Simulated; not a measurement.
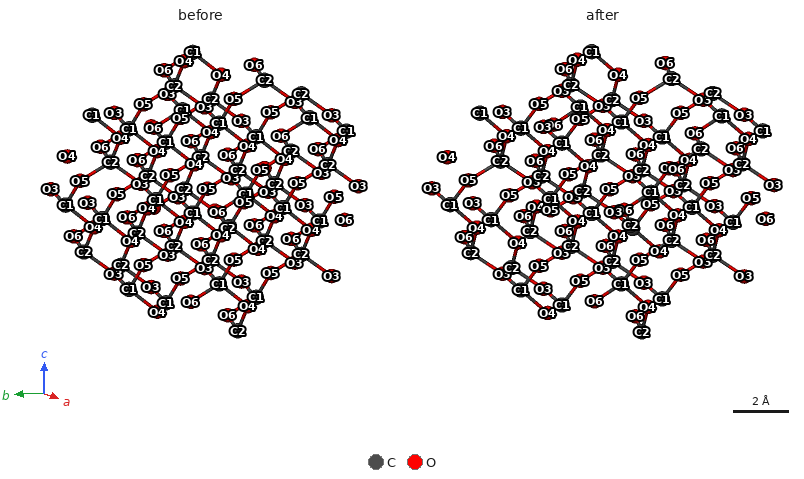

The structure of crystalline CO₂ (built on the CO2-type type) before (left) and after (right) a relaxation, at one scale.

Style: ball-and-stick. Shown: the atoms within 5.8 Å of the atom that moves most (axes of the conventional cell (2 times the calculation's cell)), from a free direction. Lengths and directions refer to the drawn axes.

Computed with DFT PBE, scalar-relativistic, plane waves, PAW.

The input:
```yaml
crystal:
  lattice:
    - [-1.7818000433, 1.7818000433, 2.9690313015]
    - [1.7818000433, -1.7818000433, 2.9690313015]
    - [1.7818000433, 1.7818000433, -2.9690313015]
  atoms:
    - { symbol: C, position: [0.0, 0.0, 0.0] }
    - { symbol: C, position: [0.75, 0.25, 0.5] }
    - { symbol: O, position: [0.375, 0.339, 0.464] }
    - { symbol: O, position: [0.661, 0.125, 0.036] }
    - { symbol: O, position: [0.875, 0.911, 0.536] }
    - { symbol: O, position: [0.089, 0.625, 0.964] }
basis:
  ecutwfc: 420
  ecutrho_ratio: 4
kpoints:
  mp_grid: { grid: [12, 12, 12] }
hamiltonian:
  xc: pbe
scf:
  occupations: { method: gaussian, width: 0.05 }
output:
  forces: true
  stress: true
  eigenvalues: true
relax:
  f_tol: 0.01
  max_steps: 60
  cell: { stress_tol: 0.04 }
```

Run as
```bash
dft run input.yaml --threads 4 --pin off --max-ram 7168MiB --backend cpu --events-out ev --progress --plain --runs-dir out
```

### What changed between the two?

The largest moves relative to the cell, 0.20 Å, are those of O3, O4, O5 and O6. O5 goes along +a. C stays in place. The drawn cell changes as follows: a = b 3.564 → 3.965 Å (+11.3 %), c 5.938 → 5.983 Å (+0.8 %); the volume changes by +24.7 %. Some distances before and after: C1–O3 1.388 → 1.402 Å. Among the angles between lasting bonds that change: C1–O5–C2 113.3° → 124.6°. The space group stays I-42d (No. 122). After 11 accepted moves (16 points after the start) the energy has fallen by 209 meV per atom. The largest force component goes from 1.6 to 0.00013 eV/Å. Pressure: 33.73 GPa at the start and 0.00 GPa at the end. The line search rejected the trial step at point 3 of the run, counted from 0. At 4 points the geometry stayed and the basis and grid were re-selected for the new cell (energy shift of 28.9 meV per atom at most each time). The run took 81 s on 4 threads of Arm Neoverse V1, with other jobs on the host, peak memory 0.52 GiB.
